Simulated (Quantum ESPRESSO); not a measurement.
**Electronic-structure run, with input and output: MgS (part 2 of 2)**

MgS (4 atoms in the cell); Kohn-Sham DFT of a periodic cell, LDA, GBRV 1.5 LDA, no spin polarisation (Quantum ESPRESSO 7.5); cutoff 612.26 eV, 8×8×4 k-mesh, fermi-dirac of 0.05 eV. The structure derives from a Materials Project entry.

Geometry of the input (Å; fractional positions):
```
4.0346  0.0000  0.0000
-2.0173  3.4941  0.0000
0.0000  0.0000  6.4323
S  0.6667  0.3333  0.8792
S  0.3333  0.6667  0.3792
Mg 0.3333  0.6667  0.9958
Mg 0.6667  0.3333  0.4958
```

Output, continued
```
     iteration # 10     ecut=    45.00 Ry     beta= 0.50
     Davidson diagonalization with overlap
     ethr =  4.72E-12,  avg # of iterations =  2.4

     End of self-consistent calculation

          k = 0.0000 0.0000 0.0000 (  3115 PWs)   bands (ev):

   -70.2711 -70.2710 -37.7121 -37.7093 -37.7069 -37.7069 -37.7064 -37.7064
    -8.4613  -7.7103  -0.3638   2.3457   2.3457   2.7713   2.7713   2.9336
     6.0821   7.3552  10.2011  10.2011  10.9478  11.2300  11.2301  11.8065

          k = 0.0000 0.0000 0.1645 (  3116 PWs)   bands (ev):

   -70.2711 -70.2710 -37.7117 -37.7097 -37.7068 -37.7068 -37.7065 -37.7065
    -8.3656  -7.8376   0.0005   2.1908   2.4044   2.4044   2.7052   2.7052
     6.7925   7.5001  10.1656  10.1656  10.5274  10.8575  10.8575  11.1720

          k = 0.0000 0.0000-0.3291 (  3158 PWs)   bands (ev):

   -70.2711 -70.2711 -37.7107 -37.7107 -37.7067 -37.7067 -37.7067 -37.7067
    -8.1170  -8.1170   0.9607   0.9607   2.5511   2.5511   2.5511   2.5511
     7.5838   7.5838  10.3153  10.3153  10.3525  10.3525  10.3525  10.3525

          k = 0.0000 0.1514 0.0000 (  3108 PWs)   bands (ev):

   -70.2711 -70.2710 -37.7120 -37.7093 -37.7072 -37.7070 -37.7067 -37.7065
    -8.3829  -7.6716  -0.2410   1.8611   2.2169   2.2470   2.7359   2.8697
     6.7042   7.8764   9.7584  10.5355  10.5802  11.1549  11.2357  11.5037

          k = 0.0000 0.1514 0.1645 (  3110 PWs)   bands (ev):

   -70.2711 -70.2710 -37.7116 -37.7097 -37.7071 -37.7069 -37.7067 -37.7065
    -8.2913  -7.7908   0.0775   1.7993   2.0063   2.2864   2.6270   2.6526
     7.2356   8.0220   9.7908   9.9817  10.4545  10.4811  11.1898  11.4941

          k = 0.0000 0.1514-0.3291 (  3112 PWs)   bands (ev):

   -70.2711 -70.2711 -37.7107 -37.7107 -37.7069 -37.7069 -37.7067 -37.7067
    -8.0545  -8.0545   0.8909   0.8909   2.2698   2.2698   2.4627   2.4627
     8.0347   8.0347   9.5034   9.5034  10.6855  10.6855  10.7467  10.7467

          k = 0.0000 0.3029 0.0000 (  3108 PWs)   bands (ev):

   -70.2711 -70.2710 -37.7117 -37.7095 -37.7078 -37.7074 -37.7072 -37.7066
    -8.1736  -7.5843   0.0992   0.9270   1.3732   1.9590   2.6242   2.6537
     7.6595   8.1857   9.3339   9.9351  10.7049  10.7411  11.3958  11.8650

          k = 0.0000 0.3029 0.1645 (  3120 PWs)   bands (ev):

   -70.2711 -70.2710 -37.7114 -37.7099 -37.7077 -37.7074 -37.7071 -37.7067
    -8.0951  -7.6795   0.1864   0.9623   1.3618   2.0445   2.5126   2.5389
     7.6231   8.3924   9.2822   9.8975  10.3220  10.9455  11.5134  11.9653

          k = 0.0000 0.3029-0.3291 (  3120 PWs)   bands (ev):

   -70.2711 -70.2711 -37.7107 -37.7107 -37.7075 -37.7075 -37.7069 -37.7069
    -7.8955  -7.8955   0.5104   0.5104   2.0025   2.0025   2.2658   2.2658
     8.0483   8.0483   9.4799   9.4799  10.7880  10.7880  11.4561  11.4561

          k = 0.0000 0.4543 0.0000 (  3126 PWs)   bands (ev):

   -70.2711 -70.2710 -37.7112 -37.7098 -37.7084 -37.7081 -37.7074 -37.7067
    -7.9162  -7.5228   0.1074   0.5962   0.7596   1.7434   2.2716   2.5023
     7.5966   8.1003   8.6026  10.3748  10.5481  11.3023  11.5350  13.2959

          k = 0.0000 0.4543 0.1645 (  3124 PWs)   bands (ev):

   -70.2711 -70.2710 -37.7111 -37.7102 -37.7083 -37.7080 -37.7073 -37.7068
    -7.8603  -7.5820  -0.0766   0.3361   1.2694   1.8387   2.3716   2.3740
     7.3529   7.8409   9.3542   9.5852  10.8058  11.2325  11.8784  13.1241

          k = 0.0000 0.4543-0.3291 (  3116 PWs)   bands (ev):

   -70.2710 -70.2710 -37.7108 -37.7108 -37.7080 -37.7080 -37.7071 -37.7071
    -7.7228  -7.7228  -0.0271  -0.0271   2.0503   2.0503   2.0879   2.0879
     7.5361   7.5361   9.2199   9.2199  11.7115  11.7115  11.9134  11.9135

          k = 0.0000-0.6058 0.0000 (  3110 PWs)   bands (ev):

   -70.2710 -70.2710 -37.7110 -37.7100 -37.7087 -37.7084 -37.7075 -37.7068
    -7.7744  -7.5251  -0.1598   0.4229   1.0071   1.6624   1.9716   2.4515
     7.4149   7.9170   8.4976  10.2318  10.9975  11.3395  11.7816  13.7307

          k = 0.0000-0.6058 0.1645 (  3118 PWs)   bands (ev):

   -70.2710 -70.2710 -37.7110 -37.7103 -37.7085 -37.7083 -37.7074 -37.7069
    -7.7364  -7.5598  -0.2902   0.1031   1.4412   1.7607   2.2241   2.3144
     7.2027   7.5678   9.3809   9.4651  10.7009  11.2496  12.3879  13.6422

          k = 0.0000-0.6058-0.3291 (  3128 PWs)   bands (ev):

   -70.2710 -70.2710 -37.7108 -37.7108 -37.7083 -37.7083 -37.7071 -37.7071
    -7.6464  -7.6464  -0.2592  -0.2592   2.0188   2.0188   2.1098   2.1098
     7.3353   7.3353   9.0067   9.0067  11.9572  11.9572  12.0917  12.0917

          k = 0.1312 0.2272 0.0000 (  3100 PWs)   bands (ev):

   -70.2711 -70.2710 -37.7118 -37.7094 -37.7076 -37.7073 -37.7070 -37.7066
    -8.2386  -7.6084  -0.0073   1.3267   1.4319   2.0963   2.5581   2.7308
     7.5287   8.5710   9.2643   9.7109  10.5953  10.7573  11.4038  11.6165

          k = 0.1312 0.2272 0.1645 (  3114 PWs)   bands (ev):

   -70.2711 -70.2710 -37.7115 -37.7098 -37.7075 -37.7073 -37.7070 -37.7067
    -8.1556  -7.7115   0.1834   1.2124   1.5447   2.0480   2.4543   2.6124
     7.7561   8.7326   9.2543   9.4259  10.2914  10.9717  11.3036  11.6626

          k = 0.1312 0.2272-0.3291 (  3104 PWs)   bands (ev):

   -70.2711 -70.2711 -37.7107 -37.7107 -37.7073 -37.7073 -37.7069 -37.7069
    -7.9435  -7.9435   0.6670   0.6670   2.0368   2.0368   2.2785   2.2785
     8.3996   8.3996   9.2537   9.2537  10.5146  10.5146  11.3411  11.3411

          k = 0.1312 0.3786 0.0000 (  3112 PWs)   bands (ev):

   -70.2711 -70.2710 -37.7114 -37.7097 -37.7081 -37.7079 -37.7074 -37.7068
    -8.0014  -7.5343   0.3467   0.6040   0.8831   1.6878   2.3297   2.4311
     8.2551   8.5531   8.7039   9.8529  10.2719  10.8460  11.5494  12.3914

          k = 0.1312 0.3786 0.1645 (  3119 PWs)   bands (ev):

   -70.2711 -70.2710 -37.7112 -37.7101 -37.7080 -37.7078 -37.7073 -37.7069
    -7.9368  -7.6067   0.1431   0.5436   1.2872   1.6978   2.1777   2.5171
     7.8745   8.5855   8.9608   9.9328  10.3498  10.7920  11.3655  12.2953

          k = 0.1312 0.3786-0.3291 (  3120 PWs)   bands (ev):

   -70.2710 -70.2710 -37.7107 -37.7107 -37.7078 -37.7078 -37.7071 -37.7071
    -7.7756  -7.7756   0.2189   0.2189   1.8042   1.8042   2.1926   2.1926
     8.0447   8.0447   9.5710   9.5710  10.5754  10.5754  11.7331  11.7331

          k = 0.1312 0.5301 0.0000 (  3116 PWs)   bands (ev):

   -70.2710 -70.2710 -37.7110 -37.7100 -37.7085 -37.7083 -37.7076 -37.7069
    -7.7817  -7.5195   0.0016   0.5175   0.9788   1.4060   2.0256   2.1864
     7.9633   8.0428   8.8209  10.2389  10.6579  11.2792  11.7362  13.2705

          k = 0.1312 0.5301 0.1645 (  3124 PWs)   bands (ev):

   -70.2710 -70.2710 -37.7110 -37.7103 -37.7084 -37.7082 -37.7075 -37.7070
    -7.7421  -7.5563  -0.1426   0.2040   1.2696   1.6650   1.9794   2.3306
     7.5557   8.1709   9.2836   9.6579  10.1892  11.6079  11.8963  13.1916

          k = 0.1312 0.5301-0.3291 (  3128 PWs)   bands (ev):

   -70.2710 -70.2710 -37.7108 -37.7108 -37.7082 -37.7082 -37.7073 -37.7073
    -7.6479  -7.6479  -0.1323  -0.1323   1.6104   1.6104   2.2715   2.2715
     7.7236   7.7236   9.2930   9.2930  10.9197  10.9197  12.4222  12.4222

          k = 0.2623 0.4543 0.0000 (  3120 PWs)   bands (ev):

   -70.2710 -70.2710 -37.7110 -37.7100 -37.7083 -37.7082 -37.7077 -37.7071
    -7.7888  -7.5141   0.3430   0.4447   0.9844   1.1789   1.8708   2.0785
     7.9282   9.1809   9.4313   9.7414  10.2270  11.2421  11.3217  12.9368

          k = 0.2623 0.4543 0.1645 (  3129 PWs)   bands (ev):

   -70.2710 -70.2710 -37.7110 -37.7103 -37.7082 -37.7081 -37.7076 -37.7072
    -7.7476  -7.5531   0.1291   0.2313   1.0886   1.5230   1.7509   2.3593
     8.1635   8.5478   9.3100   9.8102  10.4091  10.8910  11.3138  12.7108

          k = 0.2623 0.4543-0.3291 (  3128 PWs)   bands (ev):

   -70.2710 -70.2710 -37.7108 -37.7108 -37.7080 -37.7080 -37.7074 -37.7074
    -7.6493  -7.6493   0.0349   0.0349   1.2912   1.2912   2.3131   2.3131
     8.1955   8.1955   9.5773   9.5773  10.6547  10.6547  11.5061  11.5061

          k = 0.2623 0.6058 0.0000 (  3112 PWs)   bands (ev):

   -70.2710 -70.2710 -37.7107 -37.7103 -37.7084 -37.7082 -37.7080 -37.7073
    -7.6557  -7.5473   0.2070   0.5883   0.7810   1.3394   1.6714   1.7578
     7.6297   9.2279   9.7330  10.3435  10.4325  10.9409  12.0335  13.0518

          k = 0.2623 0.6058 0.1645 (  3114 PWs)   bands (ev):

   -70.2710 -70.2710 -37.7108 -37.7105 -37.7082 -37.7081 -37.7078 -37.7074
    -7.6366  -7.5598   0.0735   0.2708   0.7388   1.4496   1.8639   2.1671
     7.9643   9.0723   9.2072   9.3948  10.7578  11.0653  11.9962  13.1708

          k = 0.2623 0.6058-0.3291 (  3136 PWs)   bands (ev):

   -70.2710 -70.2710 -37.7108 -37.7108 -37.7080 -37.7080 -37.7076 -37.7076
    -7.5950  -7.5950  -0.0033  -0.0033   1.0335   1.0335   2.3793   2.3793
     8.2809   8.2809   9.3109   9.3109  10.7742  10.7742  12.1737  12.1737

     the Fermi energy is     4.9336 ev

!    total energy              =    -298.72729028 Ry
     estimated scf accuracy    <          7.1E-12 Ry
     smearing contrib. (-TS)   =      -0.00000000 Ry
     internal energy E=F+TS    =    -298.72729028 Ry

     The total energy is F=E-TS. E is the sum of the following terms:
     one-electron contribution =    -229.89479514 Ry
     hartree contribution      =     115.36857077 Ry
     xc contribution           =     -49.82802659 Ry
     ewald contribution        =    -134.37303932 Ry

     convergence has been achieved in  10 iterations

     Forces acting on atoms (cartesian axes, Ry/au):

     atom    1 type  1   force =    -0.00000000   -0.00000000   -0.00201241
     atom    2 type  1   force =     0.00000000   -0.00000000   -0.00201241
     atom    3 type  2   force =    -0.00000000   -0.00000000    0.00201241
     atom    4 type  2   force =     0.00000000    0.00000000    0.00201241

     Total force =     0.004025     Total SCF correction =     0.000001

     Computing stress (Cartesian axis) and pressure

          total   stress  (Ry/bohr**3)                   (kbar)     P=      -21.29
  -0.00014022  -0.00000000  -0.00000000          -20.63       -0.00       -0.00
  -0.00000000  -0.00014022  -0.00000000           -0.00      -20.63       -0.00
   0.00000000   0.00000000  -0.00015366            0.00        0.00      -22.60

=------------------------------------------------------------------------------=
   JOB DONE.
=------------------------------------------------------------------------------=
```

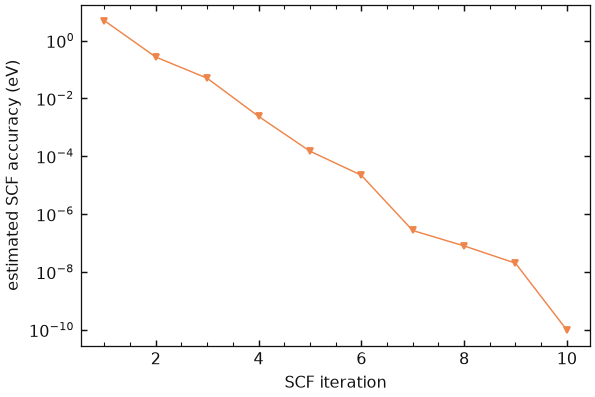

Convergence of the self-consistent field: estimated SCF accuracy against the iteration. The field takes 10 iterations in all.

Key numbers

| quantity | value |
| --- | --- |
| outcome | converged |
| space group (tolerance 0.01 Å) | P6₃mc (186) |
| electrons treated | 32 |
| free energy | −4064.3918 eV |
| Fermi energy of the self-consistent step | 4.934 eV |
| gap on the k-point mesh | 3.15 eV |
| gap on the band path | 3.15 eV |
| pressure | −2.13 GPa |
| largest force (length of the vector) | 0.052 eV/Å |
| hardware | 2 threads of Intel Xeon (Granite Rapids), 64 GiB of memory available, shared host |
| wall time | 49 s (CPU time 96 s) |
| peak memory | 0.42 GiB |

Further notes kept with the run: eigenvalues not converged.
